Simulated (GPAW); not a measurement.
# InTe (Fm-3m) in GPAW: convergence with k mesh

Aim: find how far k mesh must go before the results for InTe settle, at AM05+D4. This setting moves, with any that are tied to it; all else stays.

All numbers are computed with GPAW 26.7.0; they aren't measurements. Logs are shortened: lines on timing, memory, paths and dates and some standing lists are left out, and cuts for length are marked. The log counts tension as positive stress, the text compression.

## Step 1: The crystal as given

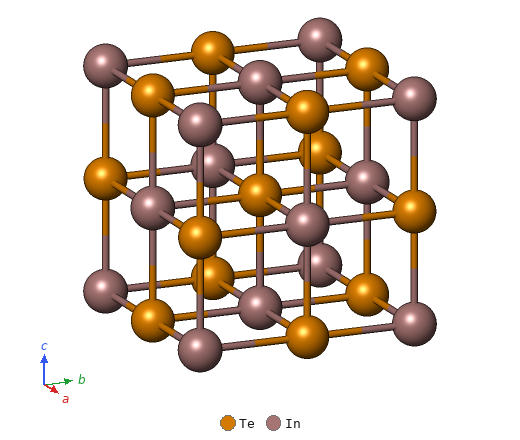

The structure, seen slightly off an axis (tellurium orange, indium brown).

## Step 2: With k mesh 2 × 2 × 2

File run.py:

```python
import json
import numpy as np
from ase import Atoms
from ase.calculators.mixing import SumCalculator
from ase.constraints import FixSymmetry
from ase.io import read, write
from ase.optimize import BFGS
from dftd4.ase import DFTD4
from phonopy import Phonopy
from phonopy.structure.atoms import PhonopyAtoms
from gpaw import GPAW, PW, setup_paths

setup_paths.insert(0, '.')

atoms = read('InTe.xyz')

calc = GPAW(mode=PW(450),
            xc='AM05',
            kpts={'size': (2, 2, 2), 'gamma': True},
            occupations={'name': 'fermi-dirac', 'width': 0.05},
            nbands=18,
            convergence={'density': 1e-06, 'eigenstates': 1e-09},
            maxiter=150,
            txt='gpaw.txt')
atoms.calc = SumCalculator([calc, DFTD4(method='am05')])
atoms.set_constraint(FixSymmetry(atoms))
BFGS(atoms, trajectory='relax.traj', logfile='-').run(fmax=0.005, steps=40)
atoms.set_constraint()
energy = atoms.get_potential_energy()
forces = atoms.get_forces()
stress = atoms.get_stress()
calc.write('gs.gpw')
write('result.traj', atoms)
print('Cell:', atoms.cell.cellpar().round(4))
print(atoms.get_scaled_positions().round(5))

def force_constants(scale):
    unit = PhonopyAtoms(symbols=atoms.get_chemical_symbols(), cell=atoms.cell[:] * scale**(1 / 3),
                        scaled_positions=atoms.get_scaled_positions())
    ph = Phonopy(unit, supercell_matrix=np.diag([1, 1, 1]), primitive_matrix=np.eye(3), symprec=1e-4)
    ph.generate_displacements(distance=0.02)
    forces = []
    for i, sc in enumerate(ph.supercells_with_displacements):
        a = Atoms(sc.symbols, cell=sc.cell, scaled_positions=sc.scaled_positions, pbc=True)
        c = GPAW(mode=PW(450),
                 xc='AM05',
                 kpts={'size': (2, 2, 2), 'gamma': True},
                 occupations={'name': 'fermi-dirac', 'width': 0.05},
                 nbands=18,
                 convergence={'density': 1e-06, 'eigenstates': 1e-09},
                 maxiter=150,
                 txt=f'disp-{scale:.3f}-{i:02d}.txt')
        a.calc = SumCalculator([c, DFTD4(method='am05')])
        f = a.get_forces()
        forces.append(f - f.mean(axis=0))
        print(f'displacement {i}: drift', f.mean(axis=0).round(5), flush=True)
    ph.forces = forces
    ph.produce_force_constants()
    ph.symmetrize_force_constants()
    return ph

qpoints = [[0.0, 0.0, 0.0]]
results = {}
for scale in [1.0]:
    ph = force_constants(scale)
    ph.run_qpoints(qpoints)
    nu = ph.qpoints.frequencies * 33.35641  # THz to cm^-1
    results[f'{scale:.3f}'] = nu.tolist()
    for qp, f in zip(qpoints, nu):
        print(scale, np.round(qp, 4), f.round(2))
json.dump(results, open('phonons.json', 'w'))
```

File InTe.xyz:

```xyz
2
Lattice="0.0000000000 3.0800000000 3.0800000000 3.0800000000 0.0000000000 3.0800000000 3.0800000000 3.0800000000 0.0000000000" Properties=species:S:1:pos:R:3 pbc="T T T"
Te     3.0800000000      3.0800000000      3.0800000000
In     0.0000000000      0.0000000000      0.0000000000
```

Potentials or basis: PAW data sets generated in the run's folder for this functional, pw.

Run with:

```
$ gpaw-setup -f AM05 In Te
$ OMP_NUM_THREADS=1 python run.py
```

Wall time 15 s (1 thread of Intel Xeon Platinum 8375C at 2.90GHz (Ice Lake), shared host); peak memory 0.2 GiB.

Results:

```yaml
Free_energy: -6.5871 eV
Pressure_after_relaxing: 4.0 GPa
Band_gap_on_the_k_mesh: none (metal or under the smearing width)
Highest_phonon_frequency_at_Γ: 0 cm⁻¹
Most_unstable_mode: 84i cm⁻¹
Dispersion_energy_per_atom: -0.248 eV
```

## Step 3: With k mesh 3 × 3 × 3

Edit run.py of step 2 so:

```diff
@@ -18,3 +18,3 @@
             xc='AM05',
-            kpts={'size': (2, 2, 2), 'gamma': True},
+            kpts={'size': (3, 3, 3), 'gamma': True},
             occupations={'name': 'fermi-dirac', 'width': 0.05},
@@ -47,3 +47,3 @@
                  xc='AM05',
-                 kpts={'size': (2, 2, 2), 'gamma': True},
+                 kpts={'size': (3, 3, 3), 'gamma': True},
                  occupations={'name': 'fermi-dirac', 'width': 0.05},
```

InTe.xyz is that of step 2.

Potentials or basis: PAW data sets generated in the run's folder for this functional, pw.

Run with:

```
$ gpaw-setup -f AM05 In Te
$ OMP_NUM_THREADS=1 python run.py
```

It took 17 s on 1 thread of Intel Xeon Platinum 8375C at 2.90GHz (Ice Lake), shared host; peak memory 0.21 GiB.

Results:

```yaml
Free_energy: -7.1345 eV
Pressure_after_relaxing: -1.9 GPa
Band_gap_on_the_k_mesh: none (metal or under the smearing width)
Highest_phonon_frequency_at_Γ: 76 cm⁻¹
Dispersion_energy_per_atom: -0.248 eV
```

## Step 4: With k mesh 4 × 4 × 4

Edit run.py of step 3 so:

```diff
@@ -18,3 +18,3 @@
             xc='AM05',
-            kpts={'size': (3, 3, 3), 'gamma': True},
+            kpts={'size': (4, 4, 4), 'gamma': True},
             occupations={'name': 'fermi-dirac', 'width': 0.05},
@@ -47,3 +47,3 @@
                  xc='AM05',
-                 kpts={'size': (3, 3, 3), 'gamma': True},
+                 kpts={'size': (4, 4, 4), 'gamma': True},
                  occupations={'name': 'fermi-dirac', 'width': 0.05},
```

InTe.xyz is that of step 3.

Run with:

```
$ gpaw-setup -f AM05 In Te
$ OMP_NUM_THREADS=1 python run.py
```

Run time: 25 s. Hardware: 1 thread of Intel Xeon Platinum 8375C at 2.90GHz (Ice Lake), shared host; peak memory 0.22 GiB.

The run converged. Its results:

```
Free energy                   : -7.2870 eV
Pressure after relaxing       : -2.7 GPa
Band gap on the k mesh        : none (metal or under the smearing width)
Highest phonon frequency at Γ : 85 cm⁻¹
Dispersion energy per atom    : -0.248 eV
```

## Step 5: With k mesh 5 × 5 × 5

Edit run.py of step 4 so:

```diff
@@ -18,3 +18,3 @@
             xc='AM05',
-            kpts={'size': (4, 4, 4), 'gamma': True},
+            kpts={'size': (5, 5, 5), 'gamma': True},
             occupations={'name': 'fermi-dirac', 'width': 0.05},
@@ -47,3 +47,3 @@
                  xc='AM05',
-                 kpts={'size': (4, 4, 4), 'gamma': True},
+                 kpts={'size': (5, 5, 5), 'gamma': True},
                  occupations={'name': 'fermi-dirac', 'width': 0.05},
```

InTe.xyz is that of step 4.

Run with:

```
$ gpaw-setup -f AM05 In Te
$ OMP_NUM_THREADS=1 python run.py
```

Wall time 33 s (1 thread of Intel Xeon Platinum 8375C at 2.90GHz (Ice Lake), shared host); peak memory 0.2 GiB.

Results (log left out):

* Free energy: -7.1493 eV
* Pressure after relaxing: -2.5 GPa
* Band gap on the k mesh: none (metal or under the smearing width)
* Highest phonon frequency at Γ: 87 cm⁻¹
* Dispersion energy per atom: -0.248 eV

## Step 6: With k mesh 6 × 6 × 6

Edit run.py of step 5 so:

```diff
@@ -18,3 +18,3 @@
             xc='AM05',
-            kpts={'size': (5, 5, 5), 'gamma': True},
+            kpts={'size': (6, 6, 6), 'gamma': True},
             occupations={'name': 'fermi-dirac', 'width': 0.05},
@@ -47,3 +47,3 @@
                  xc='AM05',
-                 kpts={'size': (5, 5, 5), 'gamma': True},
+                 kpts={'size': (6, 6, 6), 'gamma': True},
                  occupations={'name': 'fermi-dirac', 'width': 0.05},
```

InTe.xyz is that of step 5.

Potentials or basis: PAW data sets generated in the run's folder for this functional, pw.

Run with:

```
$ gpaw-setup -f AM05 In Te
$ OMP_NUM_THREADS=1 python run.py
```

Wall time 48 s (1 thread of Intel Xeon Platinum 8375C at 2.90GHz (Ice Lake), shared host); peak memory 0.26 GiB.

The run converged. Its results:

| Quantity | Value |
| --- | --- |
| Free energy | -7.1667 eV |
| Pressure after relaxing | -2.3 GPa |
| Band gap on the k mesh | none (metal or under the smearing width) |
| Highest phonon frequency at Γ | 86 cm⁻¹ |
| Dispersion energy per atom | -0.248 eV |

## Step 7: With k mesh 7 × 7 × 7

Edit run.py of step 6 so:

```diff
@@ -18,3 +18,3 @@
             xc='AM05',
-            kpts={'size': (6, 6, 6), 'gamma': True},
+            kpts={'size': (7, 7, 7), 'gamma': True},
             occupations={'name': 'fermi-dirac', 'width': 0.05},
@@ -47,3 +47,3 @@
                  xc='AM05',
-                 kpts={'size': (6, 6, 6), 'gamma': True},
+                 kpts={'size': (7, 7, 7), 'gamma': True},
                  occupations={'name': 'fermi-dirac', 'width': 0.05},
```

InTe.xyz is that of step 6.

Potentials or basis: PAW data sets generated in the run's folder for this functional, pw.

Run with:

```
$ gpaw-setup -f AM05 In Te
$ OMP_NUM_THREADS=1 python run.py
```

gpaw.txt:

```text
__  _  _
 | _ |_)|_||  |
 |__||  | ||/\| - 26.7.0

Input parameters:
  mode=PW(ecut=450.00000000000006),
  convergence={'density': 1e-06, 'eigenstates': 1e-09},
  kpts=MonkhorstPack(size=(7, 7, 7), gamma=True),
  maxiter=150,
  nbands=18,
  occupations=Occupations(name='fermi-dirac', width=0.05),
  xc=XC(name='AM05')

Diagonalizing LCAO Hamiltonian
Converting LCAO to pw mode

                Te

       In

Atoms  # Å, Bohr magnetons
|   | symbol |        x |        y |        z |    initial magnetic moments |
|---|--------|----------|----------|----------|-----------------------------|
| 0 |     Te | 3.080000 | 3.080000 | 3.080000 | ( 0.0000,  0.0000,  0.0000) |
| 1 |     In | 0.000000 | 0.000000 | 0.000000 | ( 0.0000,  0.0000,  0.0000) |

Unit cell  # Å
| periodic |        x |        y |        z |  lengths |    angles |
|----------|----------|----------|----------|----------|-----------|
|      yes | 0.000000 | 3.080000 | 3.080000 | 4.355778 | 60.000000 |
|      yes | 3.080000 | 0.000000 | 3.080000 | 4.355778 | 60.000000 |
|      yes | 3.080000 | 3.080000 | 0.000000 | 4.355778 | 60.000000 |

Number of symmetries: 48
Symmetry operations  # r_c * U_cc + t_c -> r_c
|    | kind |            matrix            |
|----|------|------------------------------|
|  0 |  σ   |  1, 0, 0,  1, 0,-1,  1,-1, 0 |
|  1 |  C2  |  1, 0, 0,  1,-1, 0,  1, 0,-1 |
|  2 |  E   |  1, 0, 0,  0, 1, 0,  0, 0, 1 |
|  3 |  σ   |  1, 0, 0,  0, 0, 1,  0, 1, 0 |
|  4 |  C4  |  1, 0,-1,  1, 0, 0,  1,-1, 0 |
|  5 |  S6  |  1, 0,-1,  1,-1, 0,  1, 0, 0 |
|  6 |  σ   |  1, 0,-1,  0, 1,-1,  0, 0,-1 |
|  7 |  C3  |  1, 0,-1,  0, 0,-1,  0, 1,-1 |
|  8 |  S6  |  1,-1, 0,  1, 0, 0,  1, 0,-1 |
|  9 |  C4  |  1,-1, 0,  1, 0,-1,  1, 0, 0 |
| 10 |  C3  |  1,-1, 0,  0,-1, 1,  0,-1, 0 |
| 11 |  σ   |  1,-1, 0,  0,-1, 0,  0,-1, 1 |
| 12 |  σ   |  0, 1, 0,  1, 0, 0,  0, 0, 1 |
| 13 |  C4  |  0, 1, 0,  0, 1,-1, -1, 1, 0 |
| 14 |  C3  |  0, 1, 0,  0, 0, 1,  1, 0, 0 |
| 15 |  S6  |  0, 1, 0, -1, 1, 0,  0, 1,-1 |
| 16 |  C2  |  0, 1,-1,  1, 0,-1,  0, 0,-1 |
| 17 |  σ   |  0, 1,-1,  0, 1, 0, -1, 1, 0 |
| 18 |  S4  |  0, 1,-1,  0, 0,-1,  1, 0,-1 |
| 19 |  C4  |  0, 1,-1, -1, 1, 0,  0, 1, 0 |
| 20 |  C3  |  0, 0, 1,  1, 0, 0,  0, 1, 0 |
| 21 |  σ   |  0, 0, 1,  0, 1, 0,  1, 0, 0 |
| 22 |  S6  |  0, 0, 1,  0,-1, 1, -1, 0, 1 |
| 23 |  C4  |  0, 0, 1, -1, 0, 1,  0,-1, 1 |
| 24 |  S4  |  0, 0,-1,  1, 0,-1,  0, 1,-1 |
| 25 |  C3  |  0, 0,-1,  0, 1,-1,  1, 0,-1 |
| 26 |  C2  |  0, 0,-1,  0,-1, 0, -1, 0, 0 |
| 27 |  S6  |  0, 0,-1, -1, 0, 0,  0,-1, 0 |
| 28 |  S4  |  0,-1, 1,  1,-1, 0,  0,-1, 0 |
| 29 |  C4  |  0,-1, 1,  0, 0, 1, -1, 0, 1 |
| 30 |  C2  |  0,-1, 1,  0,-1, 0,  1,-1, 0 |
| 31 |  σ   |  0,-1, 1, -1, 0, 1,  0, 0, 1 |
| 32 |  C3  |  0,-1, 0,  1,-1, 0,  0,-1, 1 |
| 33 |  S6  |  0,-1, 0,  0, 0,-1, -1, 0, 0 |
| 34 |  S4  |  0,-1, 0,  0,-1, 1,  1,-1, 0 |
| 35 |  C2  |  0,-1, 0, -1, 0, 0,  0, 0,-1 |
| 36 |  C2  | -1, 1, 0,  0, 1, 0,  0, 1,-1 |
| 37 |  S6  | -1, 1, 0,  0, 1,-1,  0, 1, 0 |
| 38 |  S4  | -1, 1, 0, -1, 0, 1, -1, 0, 0 |
| 39 |  C3  | -1, 1, 0, -1, 0, 0, -1, 0, 1 |
| 40 |  S6  | -1, 0, 1,  0, 0, 1,  0,-1, 1 |
| 41 |  C2  | -1, 0, 1,  0,-1, 1,  0, 0, 1 |
| 42 |  C3  | -1, 0, 1, -1, 1, 0, -1, 0, 0 |
| 43 |  S4  | -1, 0, 1, -1, 0, 0, -1, 1, 0 |
| 44 |  C2  | -1, 0, 0,  0, 0,-1,  0,-1, 0 |
| 45 |  i   | -1, 0, 0,  0,-1, 0,  0, 0,-1 |
| 46 |  σ   | -1, 0, 0, -1, 1, 0, -1, 0, 1 |
| 47 |  C2  | -1, 0, 0, -1, 0, 1, -1, 1, 0 |

BZ-sampling:
  Number of BZ points: 343
  Number of IBZ points: 20

  Monkhorst-Pack size: [7, 7, 7]
  Monkhorst-Pack shift: [0, 0, 0]

K-points  # in reciprocal-cell coordinates
|     |                                coordinates |     weight |
|-----|--------------------------------------------|------------|
|   0 | (  0.00000000,   0.00000000,   0.00000000) | 0.00291545 |
|   1 | (  0.14285714,   0.14285714,   0.00000000) | 0.01749271 |
|   2 | (  0.14285714,   0.14285714,   0.14285714) | 0.02332362 |
|   3 | (  0.28571429,   0.14285714,   0.14285714) | 0.03498542 |
[... 5 lines left out ...]
|   9 | (  0.42857143,   0.28571429,  -0.28571429) | 0.06997085 |
| ... |                                            |            |
|  19 | (  0.42857143,   0.42857143,   0.42857143) | 0.02332362 |

Plane wave coefficients: 1283
Cutoff: 450.00000000000006 eV

Spin-components: 1 (collinear spins)
Bands:           18
Projectors:      11
Spin-degeneracy: 2
Datatype:        complex128

Parallelization:
  kpt:    1
  domain: 1
  band:   1

Density:
  Valence electrons: 19.0
  Components: 1
  Grid points: [24 24 24]
  Charge: 0.0  # |e|

Potential:
  Grid points: [24 24 24]

species:
  Te:
    name:    Tellurium
    Z:       52.0
    valence: 6
    core:    46
    charge:  0.0  # [|e|]
    compensation charges:
      type: gauss
      rc: 0.36  # [Å]
      lmax: 2
    cutoffs:
      filter: 2.09  # [Å]
      core: 3.17  # [Å]
    projectors
    | kind |    occ | energy [eV] | rcut [Å] |
    |------|--------|-------------|----------|
    |   5s |  2.000 |     -15.096 |    1.180 |
    |   5p |  4.000 |      -5.924 |    1.196 |
    |    s |        |      12.115 |    1.180 |
    |    p |        |      21.287 |    1.196 |
    |    d |        |       0.000 |    1.238 |

    Using partial waves for Te as LCAO basis

  In:
    name:    Indium
    Z:       49.0
    valence: 13
    core:    36
    charge:  0.0  # [|e|]
    compensation charges:
      type: gauss
      rc: 0.36  # [Å]
      lmax: 2
    cutoffs:
      filter: 2.09  # [Å]
      core: 2.48  # [Å]
    projectors
    | kind |    occ | energy [eV] | rcut [Å] |
    |------|--------|-------------|----------|
    |   5s |  2.000 |      -8.203 |    1.185 |
    |   5p |  1.000 |      -2.475 |    1.244 |
    |   4d | 10.000 |     -18.606 |    1.148 |
    |    s |        |      19.008 |    1.185 |
    |    p |        |      24.736 |    1.244 |
    |    d |        |       8.606 |    1.148 |

    Using partial waves for In as LCAO basis

Reference energy: -344484.435072  # eV

eigensolver:
  PPCG
  Converge bands: occupied
  niter=2

density mixing:
  MSR1-Mixer
  Pratt-step length: 0.05
  Maximum mixing coefficient: 0.75
  Old densities: 10
  SVD Regularization: 0.005
  Good broyden scale: 1.0
  Trust region scale: 1.0
  Backstep threshold: 4.0
  History deletion threshold: 6.0
  Fourier metric: weight=20.0, sigma=0.015

occupation numbers:
  Fermi-Dirac:
    width: 0.0500  # eV

poisson solver:
  ecut: 3600.0000000000005  # eV

xc functional:
  name: AM05 with 2 nearest neighbor stencil

convergence criteria:
- Maximum integral of absolute [dens]ity change: 1e-06 electrons / valence electron
- Maximum integral of absolute [eigenst]ate change: 1e-09 eV^2 / valence electron
- Maximum [total energy] change in last 3 cyles: 0.0005 eV / valence electron
maximum number of iterations: 150

SCF iterations
|iter     | |      energy | eigst |  dens |
|---------|-|-------------|-------|-------|
|iter:   1| |   -6.718931 | -0.51 |       |
|iter:   2| |   -6.711616 | -2.48 | -1.47 |
|iter:   3| |   -6.672585 | -2.52 | -1.50 |
|iter:   4| |   -6.672930 | -3.75 | -2.09 |
|iter:   5| |   -6.673078c| -4.90 | -2.67 |
|iter:   6| |   -6.673097c| -6.04 | -3.25 |
|iter:   7| |   -6.673098c| -7.60 | -4.24 |
|iter:   8| |   -6.673098c| -8.68 | -4.68 |
|iter:   9| |   -6.673098c| -9.68c| -5.75 |
|iter:  10| |   -6.673098c| -9.69c| -6.19c|

Converged in 10 steps
Energy contributions relative to reference atoms: (reference = -344484.435072)

Energy contributions:
  Kinetic:          20.340206
  Coulomb:         -19.109523
  Zero:              0.343197
  External:          0.000000
  Xc:               -8.240863
  Entropy:          -0.012230
  Spinorbit:         0.000000
  ----------------------------
  Free energy:      -6.679213
  Extrapolated:     -6.673098

dipole moment: (-20.798437, -20.798437, -20.798437)  # |e|*Ang

Fermi level: 6.579
Eigenvalues  # (at kpt = [0.000, 0.000, 0.000])
| band index |      eig [eV] | occ [0-2] |
|------------|---------------|-----------|
|          0 |        -7.994 |     2.000 |
|        ... |               |           |
|          2 |        -7.970 |     2.000 |
|          3 |        -7.970 |     2.000 |
|          4 |        -7.970 |     2.000 |
|          5 |        -6.053 |     2.000 |
|          6 |         4.330 |     2.000 |
|          7 |         4.939 |     2.000 |
[... 8 lines left out ...]
|         16 |        13.769 |     0.000 |
|         17 |        14.698 |     0.000 |

No gap
No difference between direct/indirect transitions

Forces  # eV/Ang
|        x |        y |       z |
|----------|----------|---------|
| -0.00000 |  0.00000 | 0.00000 |  # Te   0
|  0.00000 | -0.00000 | 0.00000 |  # In   1

Stress tensor  # eV/Ang^3
|         x |         y |         z |
|-----------|-----------|-----------|
|  0.005147 | -0.000000 | -0.000000 |
| -0.000000 |  0.005147 | -0.000000 |
| -0.000000 | -0.000000 |  0.005147 |

# Writing to gs.gpw (mode='')
```

It took 61 s on 1 thread of Intel Xeon Platinum 8375C at 2.90GHz (Ice Lake), shared host; peak memory 0.29 GiB.

What came out:

```
Free energy                   : -7.1756 eV
Pressure after relaxing       : -2.1 GPa
Band gap on the k mesh        : none (metal or under the smearing width)
Highest phonon frequency at Γ : 85 cm⁻¹
Dispersion energy per atom    : -0.248 eV
```

## Step 8: The series at a glance

| k mesh | energy less the tightest run, at zero smearing (meV/atom) | pressure (GPa) | highest phonon frequency (cm⁻¹) | SCF cycles | CPU time (s) | peak memory (GiB) |
| --- | --- | --- | --- | --- | --- | --- |
| 2 × 2 × 2 | 291.23 | 4.00 | 0 | 10 | 15 | 0.2 |
| 3 × 3 × 3 | 25.20 | -1.90 | 76 | 10 | 17 | 0.21 |
| 4 × 4 × 4 | -57.23 | -2.68 | 85 | 10 | 25 | 0.22 |
| 5 × 5 × 5 | 16.31 | -2.48 | 87 | 10 | 33 | 0.2 |
| 6 × 6 × 6 | 6.28 | -2.33 | 86 | 10 | 48 | 0.26 |
| 7 × 7 × 7 | 0.00 | -2.11 | 85 | 10 | 61 | 0.29 |

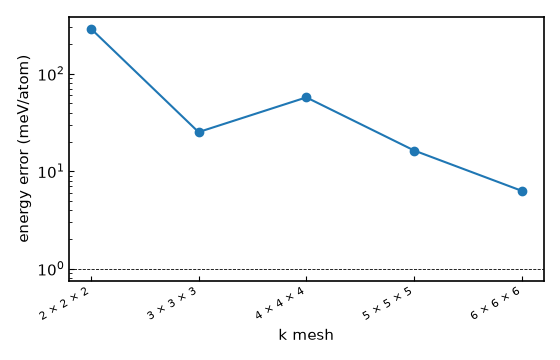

Size of the energy error against the tightest run, which is left out; errors under 0.01 meV/atom are drawn at 0.01, and the dashed line marks 1 meV/atom.

Against the tightest run, the highest phonon frequency stays within 2 cm⁻¹ from 6 × 6 × 6 on. Not settled before the last step: the energy (to 1 meV/atom), the pressure (to 0.1 GPa). Meshes of other sizes hit other points, so gaps and Fermi surfaces needn't settle smoothly. The tightest run that finished is the yardstick and may itself not be fully converged.

Caveats: the cutoff is short for stress and forces, so pressures can be off by a GPa or more; pairwise dispersion overbinds metals, which lowers pressure and volume.
